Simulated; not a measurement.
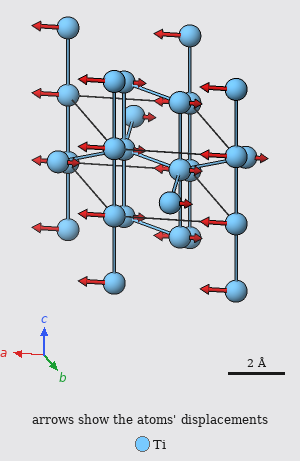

Normal modes of crystalline Ti relaxed at 11 GPa, at the zone centre. The optical levels lie at 130, 201 (×2), 214 (×2), 233 cm⁻¹. One mode is drawn. Displacements are drawn as red arrows; their common scale and sign are arbitrary. Style: ball-and-stick. Shown: the cell of the calculation, from a free direction.

All numbers below come from an electronic-structure code, DFT PBE, scalar-relativistic, plane waves, PAW. Settings: plane-wave cutoff 420 eV; k-point mesh 12 × 12 × 14; occupations fermi dirac; smearing width 0.15 eV; target pressure 11 GPa; no spin polarisation.

The frequencies depend somewhat on the k-mesh and the smearing.

To which level does it belong?

The level at 201 cm⁻¹. This is the E₁u mode (doubly degenerate; one member of the set is drawn), optical level 2 of 4, counted from below, infrared-active by symmetry. The Ti (1a) sublattice moves against the Ti (2d) sublattice, along a. In this calculation the crystal has no gap, so free carriers would screen its infrared response.

Cost: the PBE phonon run behind this took 99 s on one thread of Intel Xeon 6975P-C (Granite Rapids), with a peak memory of 1.6 GiB. Command: `dft run input.yaml --threads 1 --pin off --max-ram 3072MiB --backend cpu --events-out ev --progress --plain --runs-dir out`. The host was shared, and the program was a development build.
